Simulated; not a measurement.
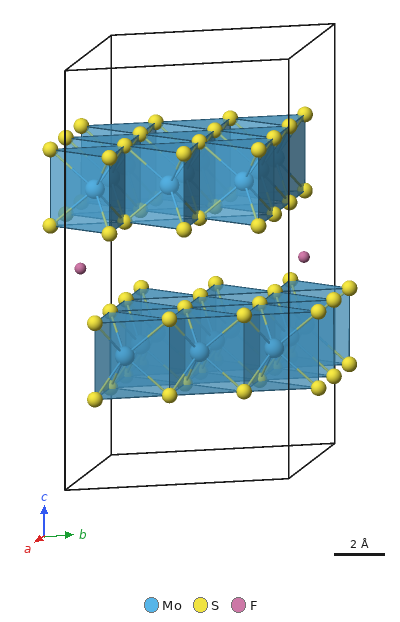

*The input geometry (polyhedral view of the cell of the calculation, with the vacuum cut short, seen slightly off an axis; polyhedra are completed across the faces of the cell). An atom can appear more than once, as a periodic image.*

Single-point calculation, with input and output: Mo$_{18}$S$_{36}$F (charge −1) (part 1 of 3)

- system: Mo$_{18}$S$_{36}$F (defect cell, 55 atoms in the cell, total charge −1)
- method: DFT PBE, scalar-relativistic, plane waves, PAW, spin-polarised

The structure derives from a Materials Project entry.

Input:
```yaml
crystal:
  lattice:
    - [9.553624, 0.0, 0.0]
    - [-4.776812, 8.273681, 0.0]
    - [0.0, 0.0, 21.670535]
  atoms:
    - { symbol: Mo, position: [0.2222650026, 0.1113618334, 0.1642009288] }
    - { symbol: Mo, position: [0.2222595759, 0.4438745333, 0.1641994601] }
    - { symbol: Mo, position: [0.2223755138, 0.7776628403, 0.1647012698] }
    - { symbol: Mo, position: [0.5557238549, 0.110466345, 0.1642073131] }
    - { symbol: Mo, position: [0.5548201267, 0.4438881822, 0.164196439] }
    - { symbol: Mo, position: [0.5557112871, 0.7782231325, 0.1642014046] }
    - { symbol: Mo, position: [0.8879830325, 0.1104818018, 0.1641874918] }
    - { symbol: Mo, position: [0.8885546784, 0.443841568, 0.1646864798] }
    - { symbol: Mo, position: [0.8885690162, 0.7776581988, 0.1646849528] }
    - { symbol: Mo, position: [0.1103783511, 0.2218826114, 0.8384202448] }
    - { symbol: Mo, position: [0.1106573953, 0.5556860386, 0.8390678719] }
    - { symbol: Mo, position: [0.1106576295, 0.8883614152, 0.8390657051] }
    - { symbol: Mo, position: [0.4444536111, 0.2219106025, 0.8383861012] }
    - { symbol: Mo, position: [0.4444633596, 0.5559495303, 0.8383960628] }
    - { symbol: Mo, position: [0.4452084895, 0.8893058367, 0.8388989261] }
    - { symbol: Mo, position: [0.7770274415, 0.2211463644, 0.8389120948] }
    - { symbol: Mo, position: [0.7779829189, 0.5556860234, 0.8390612538] }
    - { symbol: Mo, position: [0.7770340579, 0.8892777622, 0.8389159528] }
    - { symbol: S, position: [0.1108908608, 0.221934193, 0.2362404491] }
    - { symbol: S, position: [0.1112897143, 0.5548912453, 0.2364880657] }
    - { symbol: S, position: [0.1113026761, 0.8893679448, 0.2364872602] }
    - { symbol: S, position: [0.444213053, 0.2219438487, 0.2362347557] }
    - { symbol: S, position: [0.44421413, 0.5552426231, 0.2362298108] }
    - { symbol: S, position: [0.4447853603, 0.888878273, 0.2366367546] }
    - { symbol: S, position: [0.7773388278, 0.2214202291, 0.2366186489] }
    - { symbol: S, position: [0.7768294833, 0.5548883704, 0.236471248] }
    - { symbol: S, position: [0.7773394544, 0.8888783631, 0.2366073478] }
    - { symbol: S, position: [0.222155134, 0.1113219932, 0.910486914] }
    - { symbol: S, position: [0.2221528485, 0.4442193443, 0.9104889752] }
    - { symbol: S, position: [0.2225845547, 0.7779890979, 0.9110457545] }
    - { symbol: S, position: [0.5559013392, 0.1104079751, 0.910718992] }
    - { symbol: S, position: [0.5550290117, 0.4442064913, 0.9104817383] }
    - { symbol: S, position: [0.5559188569, 0.7789282082, 0.9107297816] }
    - { symbol: S, position: [0.8873619978, 0.1103810076, 0.9107518752] }
    - { symbol: S, position: [0.8883662245, 0.4437917104, 0.9110476954] }
    - { symbol: S, position: [0.8883737846, 0.777960235, 0.9110472536] }
    - { symbol: S, position: [0.1106163347, 0.2217938091, 0.0921556876] }
    - { symbol: S, position: [0.1109155083, 0.5553278214, 0.0926281088] }
    - { symbol: S, position: [0.1109343715, 0.8885586384, 0.0926287166] }
    - { symbol: S, position: [0.4443713587, 0.2217712515, 0.0921683291] }
    - { symbol: S, position: [0.4443685024, 0.5555589114, 0.0921681354] }
    - { symbol: S, position: [0.4451741152, 0.8890843562, 0.0924354938], spin: 0.2 }
    - { symbol: S, position: [0.7771665142, 0.2211467474, 0.0924434596], spin: 0.2 }
    - { symbol: S, position: [0.77764336, 0.555290209, 0.0926247612] }
    - { symbol: S, position: [0.7772124709, 0.8889573123, 0.0924534893], spin: 0.2 }
    - { symbol: S, position: [0.2215470262, 0.1101954965, 0.7666828613] }
    - { symbol: S, position: [0.2215598077, 0.4447493889, 0.7666884812] }
    - { symbol: S, position: [0.2218251456, 0.7776057353, 0.7670661485] }
    - { symbol: S, position: [0.5556181486, 0.1107452832, 0.7663879614] }
    - { symbol: S, position: [0.5561652279, 0.444787979, 0.7666684444] }
    - { symbol: S, position: [0.5556229663, 0.7782702301, 0.7663937643] }
    - { symbol: S, position: [0.8880664706, 0.110727152, 0.7664146902] }
    - { symbol: S, position: [0.888739872, 0.444515064, 0.7670654541] }
    - { symbol: S, position: [0.8887373662, 0.7776132668, 0.7670653809] }
    - { symbol: F, position: [0.6655065554, -0.0003573131, 0.0016736019], spin: 0.2 }
magnetization:
  spin_polarized: true
total_charge: -1
basis:
  ecutwfc: 420
  fft_grid_basis: typed
kpoints:
  mp_grid: { grid: [3, 3, 1] }
hamiltonian:
  xc: pbe
  pseudopotentials: { kind: paw }
scf:
  occupations: { method: gaussian, width: 0.05 }
output:
  forces: true
  stress: false
  eigenvalues: true
  bader: true
  write_density: true
  volumetric_format: npy
  populations: true
```

Run on 8 threads of Arm Neoverse V1, 24 GiB of memory available, shared host.

Command:
```bash
dft run input.yaml --threads 8 --pin off --max-ram 16384MiB --backend cpu --events-out ev --progress --plain --runs-dir out
```

The program's output:
```
Engine: dft, aarch64-unknown-linux-gnu
Pseudopotentials: kind: paw
Pseudopotential: Mo, paw, valence charge 14, recommended cutoff 420 eV (normal), Mo.paw
Pseudopotential: S, paw, valence charge 6, recommended cutoff 420 eV (normal), S.paw
Pseudopotential: F, paw, valence charge 7, recommended cutoff 420 eV (normal), F.paw
Functional definition: PBE
  parameter kappa = 0.804
  parameter beta = 0.06672455060314922
  exchange = pbe_x(kappa = kappa, mu = beta*pi^2/3)
  correlation = pbe_c(beta = beta)
Crystal: 55 atoms, lattice volume = 1712.918 Å³
Basis set: ecut = 420 eV, 33385 PW (Γ), exchange–correlation on 128×128×300 points (8 copies of the dense FFT grid, shifted against one another)
Bands: 294, of which v1, the nominal top of the filled ones, is band 238 counted from 1 (237 counted from 0)
Symmetry: 1 space group operations
Space group: P1 (ITA 1), of the structure as read, at distance tolerance 1.2e-4 Å
Magnetic group: BNS 1.1 (UNI 1), of the structure as read, at distance tolerance 1.2e-4 Å
k-points: 5 of 9 (time reversal used)
Non-local potential: Mo, projectors of the file, l = 0: 3, l = 1: 2, l = 2: 2, l = 3: 1
Non-local potential: S, projectors of the file, l = 0: 2, l = 1: 2, l = 2: 2
Non-local potential: F, projectors of the file, l = 0: 2, l = 1: 2, l = 2: 1
PAW form: soft (Blöchl's): semilocal exchange-correlation on the pseudo side does not see the compensation charge
PAW one-centre angular grid: Mo, 590 points (default); XC on 64 Gauss nodes
PAW one-centre angular grid: S, 110 points (default); XC on 64 Gauss nodes
PAW one-centre angular grid: F, 110 points (default); XC on 64 Gauss nodes
Starting moments: Σ|m| = 0.8 μB on 4 of 55 sites
Initial wavefunctions: pseudopotential atomic-orbital guess
Functional: x = pbe(κ = 0.804, μ = 0.2195149727645171), c = pbe(β = 0.06672455060314922)
SCF iter   1: F=—  HF=-122560.533871 eV  |F-HF|=—  |Δ(HF+E_count)|=         —  Δρ=3.66e-2 (↑3.59e-2 ↓3.66e-2)  dr2=1.55e2  dr2_m=6.26e-2  M=0.000 μB ∫|m|=0.091 μB  β_m=0.30  ethr=3.10e-3  ⟨swp⟩=7.9  Hψ=14299  notcnv=0
Mixer restart at iter 1: flushing history
preconditioner: auto → Resta (q_TF=auto, 2.204 Å⁻¹)  ε∞=4.6  [insulator: Δε(μ)=1.443 eV  Ē_g=8.586 eV  σ=0.050 eV  W_gap=1.00  n_scr=332 (ndim 8)  ℏωp=16.3 eV  f_vac=0.388  D(μ)=0.00/eV (n_scr^D=0)  ε∞_Penn≈4.6  vacuum switching on, ρ_ref=5.3e-3 e/Å³]
spin=Collinear: Resta preconditioning applied to the charge; magnetization (m = ρ↑ − ρ↓) channel mixes plain (no charge-response kernel on spin).
SCF iter   2: F=—  HF=-122535.743651 eV  |F-HF|=—  |Δ(HF+E_count)|=    2.48e1  Δρ=1.43e-2 (↑1.40e-2 ↓1.43e-2)  dr2=1.41e1  dr2_m=3.13e-2  M=0.000 μB ∫|m|=0.083 μB  β_m=0.35  ethr=3.10e-3  ⟨swp⟩=3.0  Hψ=5840  notcnv=0  defer=447
SCF iter   3: F=—  HF=-122533.743213 eV  |F-HF|=—  |Δ(HF+E_count)|=    2.00e0  Δρ=7.56e-3 (↑7.53e-3 ↓7.56e-3)  dr2=4.08e0  dr2_m=1.16e-2  M=0.000 μB ∫|m|=0.059 μB  β_m=0.64  ethr=2.97e-3  ⟨swp⟩=2.9  Hψ=4346  notcnv=0  defer=420
SCF iter   4: F=—  HF=-122533.148480 eV  |F-HF|=—  |Δ(HF+E_count)|=   5.95e-1  Δρ=2.56e-3 (↑2.53e-3 ↓2.56e-3)  dr2=1.14e0  dr2_m=3.89e-4  M=0.000 μB ∫|m|=0.015 μB  β_m=0.58  ethr=8.58e-4  ⟨swp⟩=3.0  Hψ=4438  notcnv=0  defer=420
SCF iter   5: F=—  HF=-122533.046994 eV  |F-HF|=—  |Δ(HF+E_count)|=   1.01e-1  Δρ=1.25e-3 (↑1.25e-3 ↓1.25e-3)  dr2=2.39e-1  dr2_m=5.78e-5  M=0.000 μB ∫|m|=0.010 μB  β_m=0.59  ethr=2.39e-4  ⟨swp⟩=3.0  Hψ=4295  notcnv=0  defer=420
SCF iter   6: F=—  HF=-122533.036497 eV  |F-HF|=—  |Δ(HF+E_count)|=   1.05e-2  Δρ=5.95e-4 (↑5.95e-4 ↓5.88e-4)  dr2=7.90e-2  dr2_m=2.85e-6  M=0.000 μB ∫|m|=0.004 μB  β_m=0.51  ethr=5.02e-5  ⟨swp⟩=2.8  Hψ=4294  notcnv=0  defer=420
SCF iter   7: F=—  HF=-122533.034016 eV  |F-HF|=—  |Δ(HF+E_count)|=   2.48e-3  Δρ=3.14e-4 (↑3.14e-4 ↓3.13e-4)  dr2=1.59e-2  dr2_m=1.65e-6  M=0.000 μB ∫|m|=0.002 μB  β_m=0.69  ethr=1.66e-5  ⟨swp⟩=2.0  Hψ=4126  notcnv=0  defer=420
SCF iter   8: F=—  HF=-122533.036753 eV  |F-HF|=—  |Δ(HF+E_count)|=   2.74e-3  Δρ=2.06e-4 (↑2.04e-4 ↓2.06e-4)  dr2=5.44e-3  dr2_m=4.36e-8  M=0.000 μB ∫|m|=0.001 μB  β_m=0.66  ethr=3.35e-6  ⟨swp⟩=2.2  Hψ=4602  notcnv=0  defer=420
SCF iter   9: F=—  HF=-122533.036597 eV  |F-HF|=—  |Δ(HF+E_count)|=   1.56e-4  Δρ=1.22e-4 (↑1.21e-4 ↓1.22e-4)  dr2=2.48e-3  dr2_m=8.97e-9  M=0.000 μB ∫|m|=0.001 μB  β_m=0.55  ethr=1.14e-6  ⟨swp⟩=2.0  Hψ=4825  notcnv=0  defer=420
SCF iter  10: F=—  HF=-122533.036384 eV  |F-HF|=—  |Δ(HF+E_count)|=   2.14e-4  Δρ=2.98e-5 (↑2.95e-5 ↓2.98e-5)  dr2=1.42e-4  dr2_m=1.08e-8  M=0.000 μB ∫|m|=0.001 μB  β_m=0.54  ethr=5.20e-7  ⟨swp⟩=2.0  Hψ=3768  notcnv=0  defer=420
SCF iter  11: F=—  HF=-122533.036394 eV  |F-HF|=—  |Δ(HF+E_count)|=   1.05e-5  Δρ=1.90e-5 (↑1.90e-5 ↓1.86e-5)  dr2=4.84e-5  dr2_m=4.93e-9  M=0.000 μB ∫|m|=0.000 μB  β_m=0.49  ethr=2.98e-8  ⟨swp⟩=2.0  Hψ=4600  notcnv=0  defer=420
SCF iter  12: F=—  HF=-122533.036403 eV  |F-HF|=—  |Δ(HF+E_count)|=   8.81e-6  Δρ=9.72e-6 (↑9.72e-6 ↓9.58e-6)  dr2=7.13e-6  dr2_m=2.00e-9  M=0.000 μB ∫|m|=0.000 μB  β_m=0.74  ethr=1.02e-8  ⟨swp⟩=2.0  Hψ=4600  notcnv=0  defer=420
SCF iter  13: F=—  HF=-122533.036413 eV  |F-HF|=—  |Δ(HF+E_count)|=   9.61e-6  Δρ=9.26e-6 (↑9.18e-6 ↓9.26e-6)  dr2=1.17e-5  dr2_m=1.31e-10  M=0.000 μB ∫|m|=0.000 μB  β_m=0.74  ethr=1.50e-9  ⟨swp⟩=3.0  Hψ=6260  notcnv=0  defer=420
SCF iter  14: F=—  HF=-122533.036412 eV  |F-HF|=—  |Δ(HF+E_count)|=   9.10e-7  Δρ=3.87e-6 (↑3.87e-6 ↓3.86e-6)  dr2=2.47e-6  dr2_m=5.20e-11  M=0.000 μB ∫|m|=0.000 μB  β_m=0.64  ethr=1.50e-9  ⟨swp⟩=2.0  Hψ=4600  notcnv=0  defer=420
SCF iter  15: F=—  HF=-122533.036412 eV  |F-HF|=—  |Δ(HF+E_count)|=   6.42e-8  Δρ=2.10e-6 (↑2.10e-6 ↓2.09e-6)  dr2=8.20e-7  dr2_m=1.90e-11  M=0.000 μB ∫|m|=0.000 μB  β_m=0.53  ethr=5.19e-10  ⟨swp⟩=2.0  Hψ=4600  notcnv=0  defer=420
SCF iter  16: F=—  HF=-122533.036412 eV  |F-HF|=—  |Δ(HF+E_count)|=   3.49e-8  Δρ=8.06e-7 (↑8.06e-7 ↓8.04e-7)  dr2=1.11e-7  dr2_m=8.28e-12  M=0.000 μB ∫|m|=0.000 μB  β_m=0.52  ethr=1.72e-10  ⟨swp⟩=2.0  Hψ=3520  notcnv=0  defer=420
SCF iter  17: F=-122533.036412 eV  HF=-122533.036412 eV  |F-HF|=2.97e-8  |Δ(HF+E_count)|=   8.96e-9  Δρ=6.04e-7 (↑6.04e-7 ↓6.03e-7)  dr2=4.41e-8  dr2_m=3.56e-12  M=0.000 μB ∫|m|=0.000 μB  ethr=2.10e-11  ⟨swp⟩=12.7  Hψ=12582  notcnv=0
SCF 1 converged in 17 iterations: F = -122533.036412 eV  dr2 = 4.41e-8
  greatest PAW one-centre occupation: 0.998 electrons in one spin orbital (limit 2), on the Mo atom at site 8 (counted from 0), in its partial waves of l = 0
```

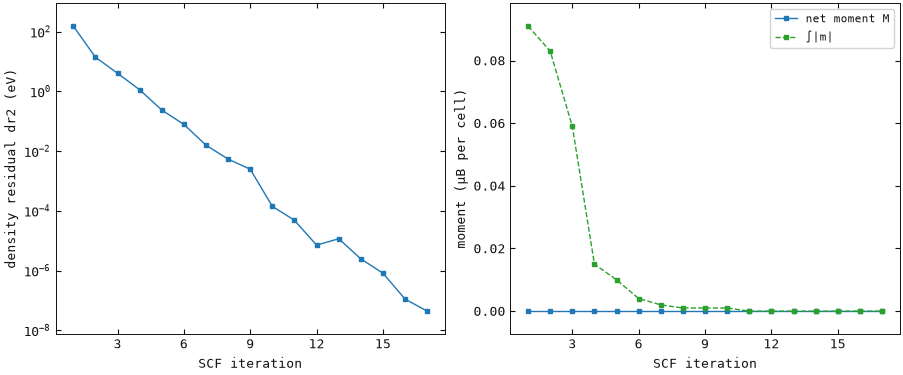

*Convergence of the self-consistent field: density residual dr2 and magnetic moment against the SCF iteration.*

The residual falls almost steadily, with no more than small rises. The net moment stays at 0.0 μB per cell, and ∫|m| falls to zero.

```
WARN: the starting moments were not kept: the SCF closed with an absolute magnetisation of 7.3e-6 μB, where they sum to 0.8 μB in size (4 sites). That is at most 0.1 of that sum. Measured as dr2_m measures the in/out step, that magnetisation stands 5.2e-13 eV from none, at or under the dr2_threshold of 1.0e-7 eV: it is no larger than a step whose dr2_m would equal this threshold. The system may hold no moment; this SCF shows only that its start led to no more than that. To try another start: raise the starting moments (crystal.atoms[].spin, magnetization.per_species, magnetization.initial_magnetization, or on a non-collinear deck that types none of these the spinor_matrix: blocks that start its atoms; where the total moment is fixed, keep their sum and leave initial_magnetization as it is; typed ones take the place of any that the run laid by itself, positive ones on a crystal's lanthanoids without a Hubbard term where scf.initial_density.shell_occupations: [] is typed) or, if the notice of its spin-set hold's release reads "site moments contracting" or "site moments show no strong build", lengthen the hold (scf.mixing.spin_hold: { on: { confirm: 4 } }). Each may lead to a state that holds a moment. A second SCF, from the converged charge density, with the starting moments and any scf.initial_density.shell_occupations laid on it anew, would have followed, and was not run: the deck does not ask for one (magnetization.retry_lost_moments is false, the default). To let it run, set magnetization.retry_lost_moments: true and run the deck again, where that key's refused combinations let it; where memory then withholds it, that run's warning says so.
SCF converged after 17 iterations
Magnetization: 0.0000 μB (238.0000 up, 238.0000 down)
Absolute magnetization: 0.0000 μB (∫|ρ↑−ρ↓|, with the PAW one-centre terms)
Spin contamination: 0.0000 ħ² per cell (⟨S²⟩ above its minimum at these occupations)
Per-site moments (μB) at R_I (Å): [(2.452112551275622e-7, 0.9937534820438251), (2.257134919286356e-7, 0.9937332665181577), (-1.378248740866483e-7, 0.9948225305440039), (3.2121942947111777e-7, 0.9912010544809151), (2.3592153052716668e-7, 0.9938027031657711), (3.220431797879843e-7, 0.9912096069184742), (3.2429202530444025e-7, 0.9912990411248087), (-1.2670593046082166e-7, 0.9948332953965615), (-1.2435630627428274e-7, 0.9948507610851098), (1.6451726863676415e-7, 0.9948386727201549), (-5.753214880606911e-8, 0.9932998669477066), (-6.128116059736123e-8, 0.993296366515865), (1.5518012441489152e-7, 0.9947782863619574), (1.622945336278813e-7, 0.9947953369621987), (9.705895034018704e-8, 0.990752629210394), (8.913573912157058e-8, 0.9907387389436401), (-5.0187854607082065e-8, 0.9932747654785945), (8.972018481913051e-8, 0.9907506441428364), (-1.3283777823049763e-7, 0.994212298566382), (-4.221210499327308e-8, 0.994897792154826), (-4.5377298248325224e-8, 0.9948984941328789), (-1.3418612525268468e-7, 0.9941908428806473), (-1.3143057517075655e-7, 0.9941876219241623), (-1.0345090546685991e-7, 0.9948225305440039), (-1.068325914832903e-7, 0.9948332953965615), (-4.5038901911330274e-8, 0.9948973192593329), (-1.0647312532967706e-7, 0.9948507610851098), (-4.33595764222325e-8, 0.993296366515865), (-4.499114142709719e-8, 0.9932998669477066), (-1.5464759215281552e-8, 0.9947942562422034), (-7.060979046800437e-8, 0.9907387389436401), (-4.419551757828662e-8, 0.9932747654785945), (-7.176179075438866e-8, 0.9907506441428364), (-7.307937042121965e-8, 0.9908475960768265), (-1.494166458334641e-8, 0.9947742184304459), (-1.5156387845580105e-8, 0.9947650317255413), (-1.268179888510679e-7, 0.9945950783474108), (-3.9922071811313645e-8, 0.9937332665181577), (-4.2472146518499186e-8, 0.9937534820438251), (-1.2874418444755925e-7, 0.9945974838617058), (-1.2701586370506976e-7, 0.9945966534671951), (-3.113031539599759e-8, 0.9912010544809151), (-2.6650442144451588e-8, 0.9912990411248087), (-4.2269580573834354e-8, 0.9938027031657711), (-1.2605631559582124e-8, 0.9913529729509696), (-3.137851860631722e-8, 0.9947782863619574), (-3.190741949618807e-8, 0.9947953369621987), (-6.717584281590506e-9, 0.9939269463887925), (-4.6203900840745484e-8, 0.9949764401312949), (-3.259051405797336e-8, 0.9947851445324357), (-4.619428977798098e-8, 0.9949766503122308), (-4.5397548328388515e-8, 0.9949725307323528), (-5.92351412769229e-9, 0.99391747018957), (-7.072092110751407e-9, 0.9939161564566444), (-1.60309313662766e-8, 1.1062179315701939)]
Free energy (F): -122533.036412 eV
Harris-Foulkes:  -122533.036412 eV  (|F-HF|=2.97e-8)
Internal energy: -122533.036412 eV  (E = F + TS)
E sigma→0 (E₀):  -122533.036412 eV
Fermi energy:    4.571748 eV
--- Per-component energies (eV) ---
  E_band       = -5943.418346
  E_kinetic    = 12008.276584
  E_local      = -199567.628221  (includes V_loc(G=0)·N_el)
  E_nonlocal   = 3659.716553
  E_hartree    = 94087.437697
  E_xc         = -6893.971564
  E_vxc        = -7393.005400  (∫ρ·V_xc dr)
  E_paw        = -79427.639973  (= ΣΔE_a)
  E_vpaw       = -2825.672337  (= ΣTr[D̂ρ^β])
  E_aug_tail   = 0.002792  (compensation charges beyond the density's cutoff)
  E_ewald      = 53600.769720
  E_smearing   = -0.000000  (= −TS)
  E_closure    = 0.000000  (closes the sum)
  E_deformation_potential = -9.647993  (in the stress; not in F)
  Σ components = -122533.036412   (vs F -122533.036412, Δ=0.00e0)
```

The run behind this (55 atoms in its input) needed 6 min (wall time) on 8 threads of Arm Neoverse V1. The machine was shared, so the time is rough. The program was a development build.
